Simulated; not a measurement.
# Density-of-states calculation, with input and output: LaCoSi (part 2 of 2)

LaCoSi (P4/nmm, 6 atoms in the cell); DFT PBE, spin-orbit coupling, plane waves, PAW; cutoff 420 eV, 10×10×6 k-mesh, Gaussian smearing of 0.05 eV. The structure derives from a Materials Project entry.

Output, continued:
```
  k-point 0: bands = ["-82.5073", "-82.5017", "-82.0204", "-82.0148", "-46.9890", "-46.9646", "-46.6944", "-46.6775", "-45.3178", "-45.2808", "-44.9165", "-44.9063", "-44.8493", "-44.8474", "-44.7690", "-44.7314", "-19.8626", "-19.8496", "-19.7969", "-19.7841", "-5.3697", "-5.3687", "-5.1598", "-5.1583", "-3.1690", "-3.1619", "-2.8351", "-2.8200", "-2.7745", "-2.7663", "-2.6654", "-2.6509", "3.0160", "3.0312", "4.8823", "4.8900", "8.2823", "8.3504", "9.1977", "9.2667", "9.4409", "9.4563", "9.4588", "9.6115", "9.6179", "10.0917", "10.1138", "10.2495", "10.2835", "10.3189", "10.3535", "10.3819", "11.4782", "11.4957", "11.5590", "11.5850", "11.7134", "11.7481", "11.7540", "11.7753", "11.8866", "12.3582", "12.3897", "12.6196", "12.6522", "12.6522", "12.6777", "12.8440", "13.6527", "13.6866", "14.1210", "14.1430", "14.1985", "14.2228", "14.3524", "14.4040", "14.4460", "14.4532"]
  k-point 1: bands = ["-82.5073", "-82.5017", "-82.0204", "-82.0148", "-46.9890", "-46.9646", "-46.6944", "-46.6775", "-45.3178", "-45.2808", "-44.9165", "-44.9063", "-44.8493", "-44.8474", "-44.7690", "-44.7314", "-19.8618", "-19.8488", "-19.7977", "-19.7849", "-5.3627", "-5.3619", "-5.1668", "-5.1654", "-3.1517", "-3.1446", "-2.8346", "-2.8196", "-2.7985", "-2.7904", "-2.6659", "-2.6513", "3.0705", "3.0851", "4.8654", "4.8736", "8.2391", "8.3015", "9.0489", "9.1122", "9.4410", "9.4533", "9.4548", "9.6086", "9.6137", "10.0920", "10.1496", "10.2797", "10.2922", "10.3165", "10.3502", "10.3802", "11.4762", "11.5169", "11.5806", "11.5806", "11.7090", "11.7567", "11.7729", "11.7752", "11.8810", "12.0663", "12.0723", "12.6605", "12.7355", "12.7425", "12.9600", "13.1251", "13.9193", "13.9440", "14.1490", "14.1666", "14.2292", "14.2479", "14.3511", "14.3907", "14.4405", "14.4470"]
  k-point 2: bands = ["-82.5072", "-82.5017", "-82.0204", "-82.0148", "-46.9890", "-46.9646", "-46.6944", "-46.6775", "-45.3178", "-45.2808", "-44.9165", "-44.9063", "-44.8493", "-44.8474", "-44.7690", "-44.7314", "-19.8602", "-19.8472", "-19.7993", "-19.7865", "-5.3470", "-5.3466", "-5.1824", "-5.1815", "-3.1083", "-3.1010", "-2.8555", "-2.8475", "-2.8337", "-2.8187", "-2.6668", "-2.6522", "3.1881", "3.2015", "4.8205", "4.8300", "8.1855", "8.2406", "8.7512", "8.8020", "9.4414", "9.4468", "9.4485", "9.6036", "9.6054", "10.0925", "10.2326", "10.2721", "10.3116", "10.3434", "10.3767", "10.3953", "11.4635", "11.5470", "11.5573", "11.6025", "11.6527", "11.7314", "11.7744", "11.7809", "11.7905", "11.8289", "11.8512", "12.6662", "12.9451", "12.9534", "13.2571", "13.4583", "14.1893", "14.1923", "14.2663", "14.2687", "14.3479", "14.3556", "14.4296", "14.4402", "14.4698", "14.4712"]
  k-point 83: bands = ["-82.5044", "-82.5044", "-82.0176", "-82.0176", "-46.9772", "-46.9772", "-46.6862", "-46.6862", "-45.2998", "-45.2998", "-44.9128", "-44.9128", "-44.8481", "-44.8481", "-44.7493", "-44.7493", "-19.7700", "-19.7700", "-19.7573", "-19.7573", "-5.4348", "-5.4348", "-5.4302", "-5.4302", "-3.2144", "-3.2144", "-3.2005", "-3.2005", "-2.9953", "-2.9953", "-2.9880", "-2.9880", "4.8078", "4.8078", "4.8158", "4.8158", "7.6081", "7.6081", "7.7280", "7.7280", "9.7912", "9.7912", "9.8104", "9.8104", "10.2207", "10.2207", "10.3288", "10.3288", "10.5524", "10.5524", "10.8950", "10.8950", "10.9415", "10.9415", "11.0903", "11.0903", "11.2829", "11.2829", "11.3331", "11.3331", "11.3726", "11.3726", "11.5546", "11.5546", "12.2806", "12.2806", "12.9667", "12.9667", "13.5722", "13.5722", "13.5923", "13.5923", "14.5737", "14.5737", "14.5771", "14.5771", "14.6997", "14.6997"]
--- Löwdin populations: 6 sites ---
  site symbol       q [e]
     0     La     11.0108
     1     La     11.0108
     2     Co     16.5077
     3     Co     16.5077
     4     Si      4.2494
     5     Si      4.2494
  spilling = 0.007252 (of n_electrons = 64.000000)
--- Occupation matrices: 4 shells (Löwdin-built; ε = 2.00e-2, provisional) ---
  La0 f_4F: site group C4v (4mm)
  La0 f_4F spinor Tr n = 0.1916  λ = 0.011 0.011 0.012 0.013 0.013 0.014 0.014 0.014 0.014 0.014 0.015 0.015 0.015 0.016  [14× z3 0.14 E3/2(0.57)]
  La1 f_4F: site group C4v (4mm)
  La1 f_4F spinor Tr n = 0.1916  λ = 0.011 0.011 0.012 0.013 0.013 0.014 0.014 0.014 0.014 0.014 0.015 0.015 0.015 0.016  [14× z3 0.14 E3/2(0.57)]
  Co2 d_3D: site group D2d (-42m)
  Co2 d_3D spinor Tr n = 8.0078  λ = 0.558 0.741 0.805 0.817 0.836 0.838 0.840 0.853 0.854 0.866  [xy 1.00 E3/2(1.00) | z2 0.99 E1/2(1.00) | 8× x2-y2 0.25 E3/2(0.63)]
  Co3 d_3D: site group D2d (-42m)
  Co3 d_3D spinor Tr n = 8.0078  λ = 0.558 0.741 0.805 0.817 0.836 0.838 0.840 0.853 0.854 0.866  [xy 1.00 E3/2(1.00) | z2 0.99 E1/2(1.00) | 8× x2-y2 0.25 E3/2(0.63)]
  Tr n, λ and their labels are of the run-group-symmetrised matrices; stabiliser: 16 of 32 elements of G0×{1,Θ} (closed), max defect 2.8e-15 at τ = 4.2e-3
```

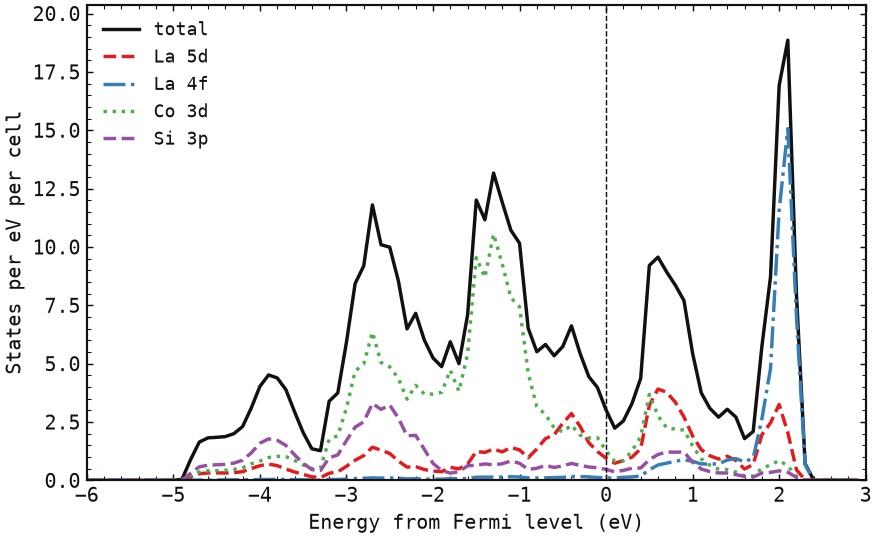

**Figure 1.** Density of states (projected on Löwdin-orthogonalised atomic shells), with energies from the Fermi level. There are states at the Fermi level: a metal at this level of theory.

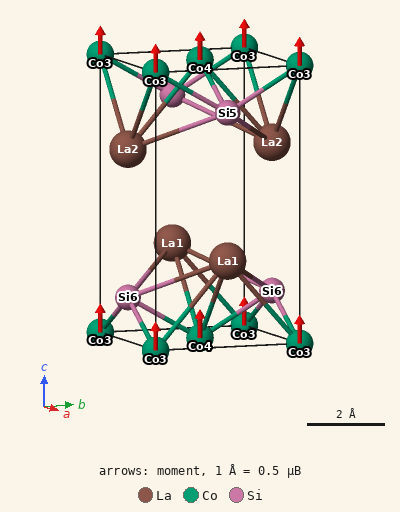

**Figure 2.** Magnetic moments of the sites as red arrows (ball-and-stick view of the cell of the calculation, seen slightly off an axis; atoms are numbered from 1 in the order of the input); small moments hardly show. Site moments: Co3, Co4 (0.38 μB). They are counted near the atoms and needn't add up to the moment of the cell.

This output came from the following input.

Input:
```yaml
crystal:
  lattice:
    - [4.0480158356, 0.0, 0.0]
    - [0.0, 4.0480158356, 0.0]
    - [0.0, 0.0, 7.3520009893]
  atoms:
    - { symbol: La, position: [0.0, 0.5, 0.3087252903] }
    - { symbol: La, position: [0.5, 0.0, 0.6912747097] }
    - { symbol: Co, position: [0.0, 0.0, 0.0], spin: 1.5, spin_axis: [0.0, 0.0, 1.0] }
    - { symbol: Co, position: [0.5, 0.5, 0.0], spin: 1.5, spin_axis: [0.0, 0.0, 1.0] }
    - { symbol: Si, position: [0.0, 0.5, 0.8423214474] }
    - { symbol: Si, position: [0.5, 0.0, 0.1576785526] }
basis:
  ecutwfc: 420
  ecutrho_ratio: 4
kpoints:
  mp_grid: { grid: [10, 10, 6] }
hamiltonian:
  xc: pbe
scf:
  occupations: { method: gaussian, width: 0.05 }
output:
  forces: true
  stress: true
  eigenvalues: true
  populations: true
  hubbard: { sites: [{ species: La, l: f }, { species: Co, l: d }] }
  dos: { projected: true, de: 0.02 }
magnetization:
  noncollinear: true
  spin_orbit: true
```

Command:
```bash
dft run input.yaml --threads 4 --pin off --max-ram 10240MiB --backend cpu --events-out ev --progress --plain --runs-dir out
```

Summary:

| quantity | value |
| --- | --- |
| outcome | converged |
| space group (tolerance 0.01 Å) | P4/nmm (129) |
| electrons treated | 64 |
| free energy | −24039.3591 eV |
| Fermi energy | 12.438 eV |
| gap on the k-point mesh | none (metallic) |
| net moment of the cell | 0.63 μB |
| integrated absolute moment | 1.01 μB |
| pressure | 0.01 GPa |
| largest force (length of the vector) | 0.009 eV/Å |
| hardware | 4 threads of Arm Neoverse N1, 98 GiB of memory available, shared host |
| wall time | 4.7 min (CPU time 18 min) |
| peak memory | 2.2 GiB |

The program warns: the SCF threshold is looser than advised for the printed stress.
